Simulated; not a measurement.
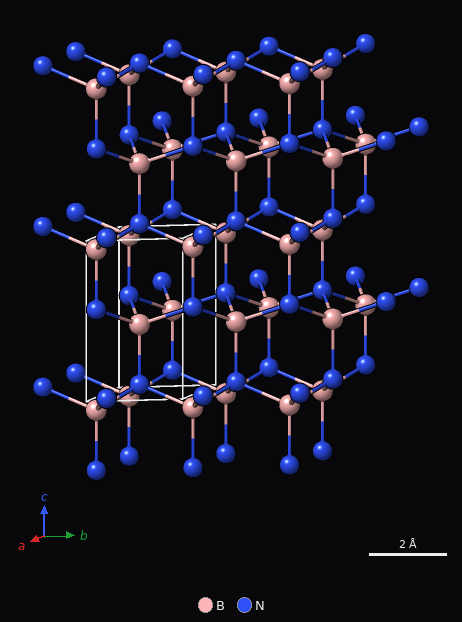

Figure 1. The starting structure (ball-and-stick view of the cell of the calculation, repeated 2 × 3 × 2, seen slightly off an axis; bonded neighbours outside the cell are drawn too). An atom can appear more than once, as a periodic image.

Run report: BN, geometry relaxation

BN (P6₃mc, 4 atoms in the cell), computed with DFT PBE, scalar-relativistic, plane waves, PAW, no spin polarisation.

The structure derives from a Materials Project entry.

Input:
```yaml
crystal:
  lattice:
    - [2.5539396017, 0.0, 0.0]
    - [-1.2769698009, 2.2117765748, 0.0]
    - [0.0, 0.0, 4.226855]
  atoms:
    - { symbol: B, position: [0.66666667, 0.33333333, 0.999724] }
    - { symbol: B, position: [0.33333333, 0.66666667, 0.499724] }
    - { symbol: "N", position: [0.66666667, 0.33333333, 0.625276] }
    - { symbol: "N", position: [0.33333333, 0.66666667, 0.125276] }
basis:
  ecutwfc: 420
kpoints:
  mp_grid: { grid: [12, 12, 6] }
hamiltonian:
  xc: pbe
scf:
  occupations: { method: gaussian, width: 0.02 }
output:
  forces: true
  stress: true
  eigenvalues: true
  write_density: true
  write_potential: true
  elf: true
  volumetric_format: npy
relax:
  adjacent_minimum: "off"
  f_tol: 0.005
  max_steps: 80
  cell: { stress_tol: 0.05 }
```

Hardware: 2 threads of Intel Xeon @ 2.50GHz (Skylake/Cascade Lake), 192 GiB of memory available, shared host.

Launched with:
```bash
dft run input.yaml --threads 2 --pin off --max-ram 5120MiB --backend cpu --events-out ev --progress --plain --runs-dir out
```

Output:
```
Engine: dft, x86_64-unknown-linux-gnu
Pseudopotentials: kind: paw
Pseudopotential: B, paw, valence charge 3, recommended cutoff 420 eV (normal), B.paw
Pseudopotential: N, paw, valence charge 5, recommended cutoff 420 eV (normal), N.paw
Functional definition: PBE
  parameter kappa = 0.804
  parameter beta = 0.06672455060314922
  exchange = pbe_x(kappa = kappa, mu = beta*pi^2/3)
  correlation = pbe_c(beta = beta)
Crystal: 4 atoms, lattice volume = 23.876 Å³
Basis set: ecut = 420 eV, 465 PW (Γ), exchange–correlation on 36×36×60 points (8 copies of the dense FFT grid, shifted against one another)
Bands: 12, of which v1, the nominal top of the filled ones, is band 8 counted from 1 (7 counted from 0)
Symmetry: 12 space group operations
Space group: P63mc (ITA 186), of the structure as read, at distance tolerance 2.9e-5 Å
k-points: 76 of 864 (time reversal used)
Non-local potential: B, projectors of the file, l = 0: 2, l = 1: 2, l = 2: 1
Non-local potential: N, projectors of the file, l = 0: 2, l = 1: 2, l = 2: 1
PAW form: soft (Blöchl's): semilocal exchange-correlation on the pseudo side does not see the compensation charge
PAW one-centre angular grid: B, 110 points (default); XC on 64 Gauss nodes
PAW one-centre angular grid: N, 110 points (default); XC on 64 Gauss nodes
Initial density: superposition of atomic densities (neutral atoms: chi_scale 0, normalization atom), corrected by the library's trained network
Initial wavefunctions: pseudopotential atomic-orbital guess
Functional: x = pbe(κ = 0.804, μ = 0.2195149727645171), c = pbe(β = 0.06672455060314922)
SCF iter   1: F=—  HF=-1084.482541 eV  |F-HF|=—  |Δ(HF+E_count)|=         —  Δρ=2.71e-3  dr2=9.05e-4  ethr=1.77e-3  ⟨swp⟩=5.1  Hψ=5107  notcnv=0
preconditioner: auto → none  [insulator: Δε(μ)=5.198 eV  Ē_g=17.516 eV  σ=0.020 eV  W_gap=1.00  n_scr=2 (ndim 8)  ℏωp=30.4 eV  f_vac=0.000  D(μ)=0.00/eV (n_scr^D=0)  ε∞_Penn≈4.0]
SCF iter   2: F=—  HF=-1084.482700 eV  |F-HF|=—  |Δ(HF+E_count)|=   1.60e-4  Δρ=9.69e-4  dr2=1.10e-4  ethr=5.65e-6  ⟨swp⟩=2.2  Hψ=2376  notcnv=0
SCF iter   3: F=—  HF=-1084.482803 eV  |F-HF|=—  |Δ(HF+E_count)|=   1.03e-4  Δρ=4.77e-4  dr2=1.62e-5  ethr=6.86e-7  ⟨swp⟩=2.9  Hψ=1647  notcnv=0
SCF iter   4: F=—  HF=-1084.482853 eV  |F-HF|=—  |Δ(HF+E_count)|=   5.01e-5  Δρ=1.10e-4  dr2=9.05e-7  ethr=1.01e-7  ⟨swp⟩=2.5  Hψ=1497  notcnv=0
iter 5 did not close the SCF: its close was put off for the readings that it lacked (scf_convergence_deferred on its scf_iter line)
SCF iter   5: F=-1084.482856 eV  HF=-1084.482856 eV  |F-HF|=4.68e-8  |Δ(HF+E_count)|=   2.96e-6  Δρ=1.38e-5  dr2=1.39e-8  ethr=5.66e-9  ⟨swp⟩=2.1  Hψ=1501  notcnv=0
SCF iter   6: F=-1084.482856 eV  HF=-1084.482856 eV  |F-HF|=2.41e-10  |Δ(HF+E_count)|=   5.07e-8  Δρ=1.10e-6  dr2=1.16e-10  ethr=8.66e-11  ⟨swp⟩=5.0  Hψ=4853  notcnv=0
SCF 1 converged in 6 iterations: F = -1084.482856 eV  dr2 = 1.16e-10
  greatest PAW one-centre occupation: 0.787 electrons in one spin orbital (limit 2), on the N atom at site 3 (counted from 0), in its partial waves of l = 0
relax step   1: F+E_penalty+E_count = -1084.48285612 eV  Δ(F+E_penalty+E_count) = +0.000e0 eV  max|allowed force component| = 1.631e-2 eV/Å  Δτ_max = 0.0000 Å  P = -0.043 GPa  Ω = 23.876 Å³  (6 SCF iters, dr2 threshold 1.00e-7 eV, accepted)
Crystal: 4 atoms, lattice volume = 23.875 Å³
Initial density: handed on by an earlier stage of this run
Initial wavefunctions: those handed on with the density
iter 1 solved again at ethr=1.73e-8 eV; its pass at ethr=3.10e-3 eV (dr2=2.77e-6 eV) is discarded
SCF iter   1: F=—  HF=-1084.482896 eV  |F-HF|=—  |Δ(HF+E_count)|=         —  Δρ=1.93e-4  dr2=3.60e-6  ethr=1.73e-8  ⟨swp⟩=2.1  Hψ=6536  notcnv=0
preconditioner: auto → none  [insulator: Δε(μ)=5.232 eV  Ē_g=17.527 eV  σ=0.020 eV  W_gap=1.00  n_scr=2 (ndim 8)  ℏωp=30.4 eV  f_vac=0.000  D(μ)=0.00/eV (n_scr^D=0)  ε∞_Penn≈4.0]
SCF iter   2: F=—  HF=-1084.482898 eV  |F-HF|=—  |Δ(HF+E_count)|=   2.06e-6  Δρ=8.51e-5  dr2=5.51e-7  ethr=1.73e-8  ⟨swp⟩=2.1  Hψ=1521  notcnv=0
SCF iter   3: F=-1084.482898 eV  HF=-1084.482898 eV  |F-HF|=3.98e-8  |Δ(HF+E_count)|=   2.84e-8  Δρ=2.12e-5  dr2=6.34e-8  ethr=2.50e-9  ⟨swp⟩=9.0  Hψ=6550  notcnv=0
SCF 2 converged in 3 iterations: F = -1084.482898 eV  dr2 = 6.34e-8
  greatest PAW one-centre occupation: 0.787 electrons in one spin orbital (limit 2), on the N atom at site 2 (counted from 0), in its partial waves of l = 0
relax step   2: F+E_penalty+E_count = -1084.48289818 eV  Δ(F+E_penalty+E_count) = -4.207e-5 eV  max|allowed force component| = 4.466e-3 eV/Å  Δτ_max = 0.0005 Å  P = -0.015 GPa  Ω = 23.875 Å³  energy of the carried Pulay correction = +6.635e-6 eV  (3 SCF iters, dr2 threshold 4.00e-7 eV, accepted)
iter 1 solved again at ethr=1.22e-9 eV; its pass at ethr=3.10e-3 eV (dr2=1.94e-7 eV) is discarded
SCF iter   1: F=—  HF=-1084.482903 eV  |F-HF|=—  |Δ(HF+E_count)|=         —  Δρ=4.59e-5  dr2=2.56e-7  ethr=1.22e-9  ⟨swp⟩=2.1  Hψ=6497  notcnv=0
preconditioner: auto → none  [insulator: Δε(μ)=5.228 eV  Ē_g=17.527 eV  σ=0.020 eV  W_gap=1.00  n_scr=2 (ndim 8)  ℏωp=30.4 eV  f_vac=0.000  D(μ)=0.00/eV (n_scr^D=0)  ε∞_Penn≈4.0]
SCF iter   2: F=-1084.482906 eV  HF=-1084.482906 eV  |F-HF|=1.56e-8  |Δ(HF+E_count)|=   3.05e-6  Δρ=1.89e-5  dr2=3.57e-8  ethr=5.77e-10  ⟨swp⟩=5.8  Hψ=5345  notcnv=0
SCF 3 converged in 2 iterations: F = -1084.482906 eV  dr2 = 3.57e-8
relax step   3: F+E_penalty+E_count = -1084.48290573 eV  Δ(F+E_penalty+E_count) = -7.548e-6 eV  max|allowed force component| = 1.027e-3 eV/Å  Δτ_max = 0.0001 Å  P = -0.013 GPa  Ω = 23.875 Å³  energy of the carried Pulay correction = +8.261e-6 eV  (2 SCF iters, dr2 threshold 9.22e-8 eV, accepted)
Initial wavefunctions: pseudopotential atomic-orbital guess (no wavefunctions were taken with the density)
iter 1 solved again at ethr=2.20e-8 eV; its pass at ethr=3.10e-3 eV (dr2=3.52e-6 eV) is discarded
SCF iter   1: F=—  HF=-1084.482901 eV  |F-HF|=—  |Δ(HF+E_count)|=         —  Δρ=1.87e-5  dr2=3.06e-8  ethr=2.20e-8  ⟨swp⟩=3.0  Hψ=7933  notcnv=0
preconditioner: auto → none  [insulator: Δε(μ)=5.227 eV  Ē_g=17.527 eV  σ=0.020 eV  W_gap=1.00  n_scr=2 (ndim 8)  ℏωp=30.4 eV  f_vac=0.000  D(μ)=0.00/eV (n_scr^D=0)  ε∞_Penn≈4.0]
SCF iter   2: F=—  HF=-1084.482906 eV  |F-HF|=—  |Δ(HF+E_count)|=   4.11e-6  Δρ=8.46e-6  dr2=4.83e-9  ethr=1.92e-10  ⟨swp⟩=2.0  Hψ=1496  notcnv=0
SCF iter   3: F=—  HF=-1084.482906 eV  |F-HF|=—  |Δ(HF+E_count)|=   1.46e-9  Δρ=1.99e-6  dr2=4.51e-10  ethr=3.02e-11  ⟨swp⟩=2.8  Hψ=1599  notcnv=0
SCF iter   4: F=-1084.482906 eV  HF=-1084.482906 eV  |F-HF|=1.07e-11  |Δ(HF+E_count)|=  1.77e-11  Δρ=5.50e-7  dr2=1.93e-11  ethr=1.00e-12  ⟨swp⟩=4.0  Hψ=4375  notcnv=0
SCF 4 converged in 4 iterations: F = -1084.482906 eV  dr2 = 1.93e-11
relax step   4: F+E_penalty+E_count = -1084.48290556 eV  Δ(F+E_penalty+E_count) = +1.750e-7 eV  max|allowed force component| = 9.056e-4 eV/Å  Δτ_max = 0.0000 Å  P = -0.014 GPa  Ω = 23.875 Å³  stress off target by 2.43e-2 GPa  SCF on the basis re-selected at this cell (its energy is not comparable with the rows above)  (4 SCF iters)
```

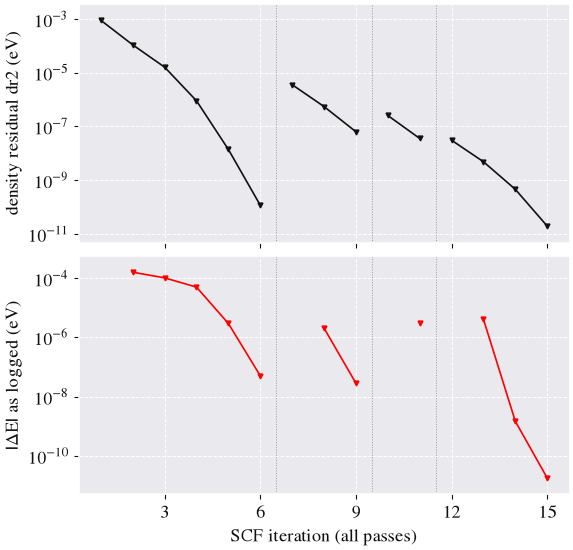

Figure 2. Convergence of the self-consistent field: density residual dr2 and size of the energy change against the SCF iteration. The dotted lines part the SCF passes of the relaxation: geometry steps, rejected trials and re-solves on a re-selected basis. The passes take 6, 3, 2 and 4 iterations.

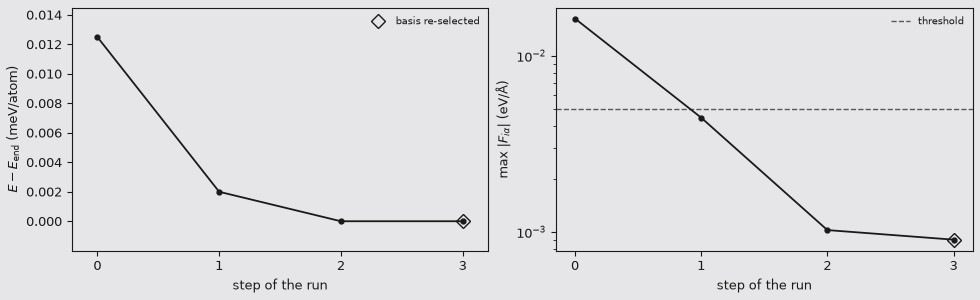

Figure 3. Progress of the relaxation, step by step (the first geometry is step 0 here and step 1 in the log). The energy falls by next to nothing (0.0 meV per atom) in 2 geometry steps. Largest force component: 0.016 eV/Å at the start, 0.00091 eV/Å at the end. The pressure goes from −0.04 to −0.01 GPa. No atom moves by more than 0.005 Å relative to the cell. The space group stays P6_3mc (No. 186). A last SCF at the same geometry on a re-selected plane-wave basis shifts the energy by next to nothing (0.0 meV per atom). (Atoms are counted from 1 in the order of the input.)

```
basis re-selected at this cell: Δ(F+E_penalty+E_count) = +1.750e-7 eV, ΔP = -0.001 GPa vs the last step (what re-selecting the basis moved, of the pressure what is left beyond the Pulay correction that the steps carried, after the strain that the cell walked since its last selection, with what the two solves' SCF thresholds leave and, on support functions, any second-order correction that the steps lacked; it is no measure of the basis error at this ecutwfc). This SCF's stress stands 2.43e-2 GPa from its target on what of the cell is left free (relax.cell.stress_tol is 5.00e-2 GPa) and its largest allowed force component is 9.06e-4 eV/Å (relax.f_tol is 5.00e-3 eV/Å): within both
SCF converged after 4 iterations
Free energy (F): -1084.482906 eV
Harris-Foulkes:  -1084.482906 eV  (|F-HF|=1.07e-11)
Internal energy: -1084.482906 eV  (E = F + TS)
E sigma→0 (E₀):  -1084.482906 eV
Fermi energy:    13.778390 eV
--- Per-component energies (eV) ---
  E_band       = 51.044062
  E_kinetic    = 370.148850
  E_local      = -354.559810  (includes V_loc(G=0)·N_el)
  E_nonlocal   = 113.041682
  E_hartree    = 99.655066
  E_xc         = -186.645155
  E_vxc        = -232.137356  (∫ρ·V_xc dr)
  E_paw        = -412.786746  (= ΣΔE_a)
  E_vpaw       = -44.759591  (= ΣTr[D̂ρ^β])
  E_aug_tail   = 0.000203  (compensation charges beyond the density's cutoff)
  E_ewald      = -713.336996
  E_smearing   = -0.000000  (= −TS)
  E_closure    = -0.000000  (closes the sum)
  Σ components = -1084.482906   (vs F -1084.482906, Δ=0.00e0)
--- Forces (eV/Å), atoms counted from 1 ---
  atom   1  B     -0.00000000    -0.00000000     0.00090536
  atom   2  B      0.00000000     0.00000000     0.00090536
  atom   3  N      0.00000000    -0.00000000    -0.00090584
  atom   4  N     -0.00000000     0.00000000    -0.00090584
  max |Σ_I F_I| component: 9.72e-7 eV/Å
--- Stress (GPa, compression-positive) ---
       -0.024330      -0.000000      -0.000000
       -0.000000      -0.024330      -0.000000
       -0.000000      -0.000000       0.007484
  P = ⅓ Tr σ = -0.0137 GPa (-0.137 kbar)
--- Band table (eV; the first three rows and the last of 76) ---
  k-point 0: bands = ["-9.1216", "-5.0122", "0.3462", "9.0624", "9.0624", "10.9045", "11.1647", "11.1647", "19.5095", "19.5095", "19.7235", "20.5620"]
  k-point 1: bands = ["-8.9567", "-5.5696", "1.1955", "9.1786", "9.1786", "10.0144", "10.9902", "10.9902", "19.7074", "19.7074", "20.0907", "20.5617"]
  k-point 2: bands = ["-8.4677", "-6.6488", "3.1294", "7.9454", "9.5104", "9.5104", "10.5455", "10.5455", "20.2564", "20.2564", "20.4828", "20.5645"]
  k-point 75: bands = ["-3.7330", "-3.7330", "2.3961", "2.3961", "3.5218", "3.5218", "8.1657", "8.1657", "20.4225", "20.4225", "21.3258", "21.3258"]
--- Relaxed structure (3 steps of the walk, 3 accepted, 1 SCFs on fresh bases) ---
  F+E_penalty+E_count = -1084.48290556 eV   max|allowed force component| = 9.056e-4 eV/Å   (the final SCF, on the basis selected at the relaxed cell)
  cell:  # Å, volume = 23.8752 Å³
    - [2.5545800960197877, 2.8874749443245197e-11, -2.8469299561139025e-35]
    - [-1.2772900480349, 2.2123312591407895, 1.7316541861839492e-35]
    - [-4.7117637831630157e-35, 5.8897047289537696e-36, 4.224514535180011]
  atoms:
    - { symbol: B, position: [0.6666666666666665, 0.33333333333333326, 0.9998058546885734] }
    - { symbol: B, position: [0.3333333333333333, 0.6666666666666666, 0.4998058546885737] }
    - { symbol: N, position: [0.6666666666666665, 0.33333333333333326, 0.6251941453114265] }
    - { symbol: N, position: [0.3333333333333333, 0.6666666666666666, 0.12519414531142642] }
```

Trajectory as extended XYZ (Å, eV, eV/Å), 4 frames, from step=1 to step=4:
```
4
Lattice="2.5539 0.0000 0.0000 -1.2770 2.2118 0.0000 0.0000 0.0000 4.2269" Properties=species:S:1:pos:R:3:forces:R:3 step=1 energy=-1084.48286 pressure_GPa=-0.04
B     1.2770    0.7373    4.2257    0.0000   0.0000   0.0163
B     0.0000    1.4745    2.1123    0.0000   0.0000   0.0163
N     1.2770    0.7373    2.6430    0.0000   0.0000  -0.0163
N     0.0000    1.4745    0.5295    0.0000   0.0000  -0.0163
4
Lattice="2.5549 0.0000 0.0000 -1.2774 2.2126 0.0000 0.0000 0.0000 4.2237" Properties=species:S:1:pos:R:3:forces:R:3 step=2 energy=-1084.48290 pressure_GPa=-0.02
B     1.2774    0.7375    4.2230    0.0000   0.0000  -0.0045
B     0.0000    1.4750    2.1111    0.0000   0.0000  -0.0045
N     1.2774    0.7375    2.6405    0.0000   0.0000   0.0045
N     0.0000    1.4750    0.5287    0.0000   0.0000   0.0045
4
Lattice="2.5546 0.0000 0.0000 -1.2773 2.2123 0.0000 0.0000 0.0000 4.2245" Properties=species:S:1:pos:R:3:forces:R:3 step=3 energy=-1084.48291 pressure_GPa=-0.01
B     1.2773    0.7374    4.2237    0.0000   0.0000   0.0011
B     0.0000    1.4749    2.1114    0.0000   0.0000   0.0011
N     1.2773    0.7374    2.6411    0.0000   0.0000  -0.0010
N     0.0000    1.4749    0.5289    0.0000   0.0000  -0.0010
4
Lattice="2.5546 0.0000 0.0000 -1.2773 2.2123 0.0000 0.0000 0.0000 4.2245" Properties=species:S:1:pos:R:3:forces:R:3 step=4 energy=-1084.48291 pressure_GPa=-0.01
B     1.2773    0.7374    4.2237    0.0000   0.0000   0.0009
B     0.0000    1.4749    2.1114    0.0000   0.0000   0.0009
N     1.2773    0.7374    2.6411    0.0000   0.0000  -0.0009
N     0.0000    1.4749    0.5289    0.0000   0.0000  -0.0009
```

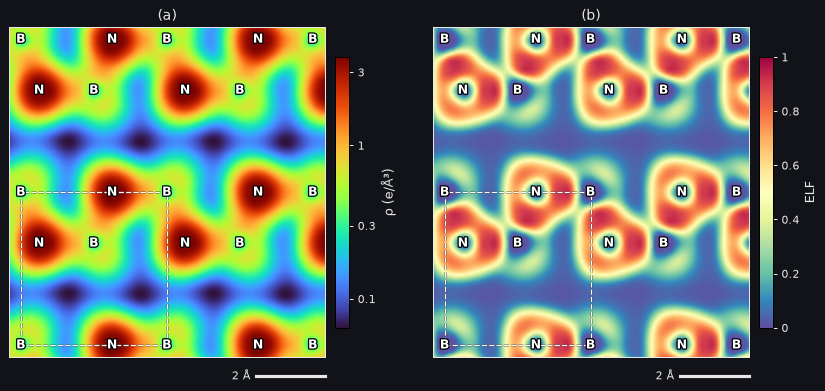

Figure 4. (a) valence charge density (pseudo); (b) electron localisation function on the (110) plane of the conventional cell. Away from the nuclei the density in this plane falls to 0.06 e/Å³ at its lowest. The plotted fields are those of the smooth pseudo-waves, so they aren't physical inside the PAW spheres.

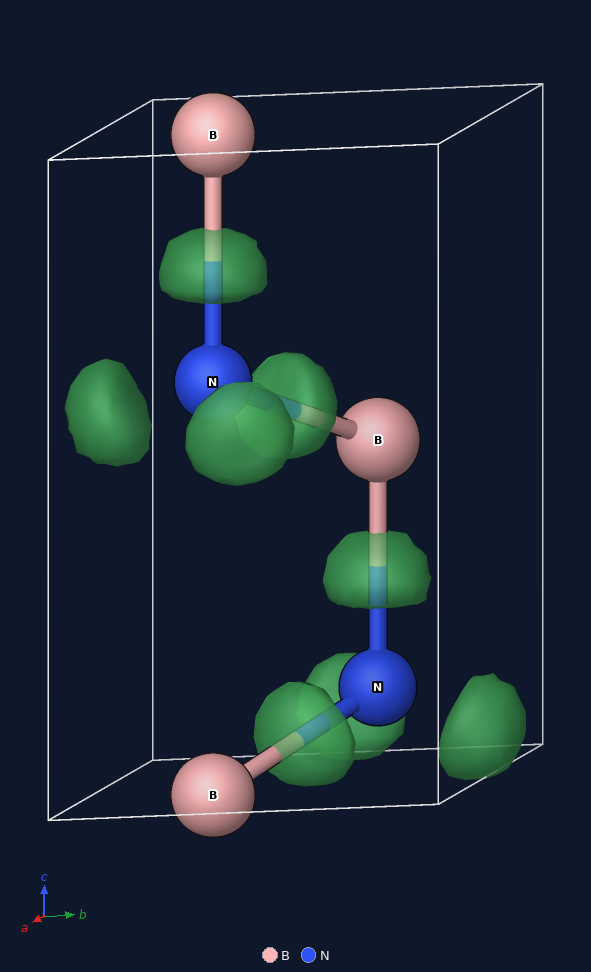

Figure 5. Isosurface of the ELF at 0.85 (green), seen slightly off an axis. Only the valence region is drawn (cores and ρ < 0.01 e/Å³ removed). Sticks mark near contacts. The outline is the cell set on symmetry axes. Along the contacts the grid gives the following. B–N (1.57 Å): the ELF peaks at about 0.95 between the atoms, which marks a shared but strongly polarised pair.

Summary:

| quantity | value |
| --- | --- |
| outcome | converged |
| space group (tolerance 0.01 Å) | P6₃mc (186) |
| electrons treated | 16 |
| free energy | −1084.4829 eV |
| Fermi energy | 13.778 eV |
| gap on the k-point mesh | 5.23 eV |
| pressure | −0.01 GPa |
| final volume | 23.88 Å³ |
| largest force (length of the vector) at the end | 0.001 eV/Å |
| final cell | a = 2.555 Å, b = 2.555 Å, c = 4.225 Å, α = 90.00°, β = 90.00°, γ = 120.00° |
| wall time | 6.8 s (CPU time 12 s) |
| peak memory | 0.39 GiB |
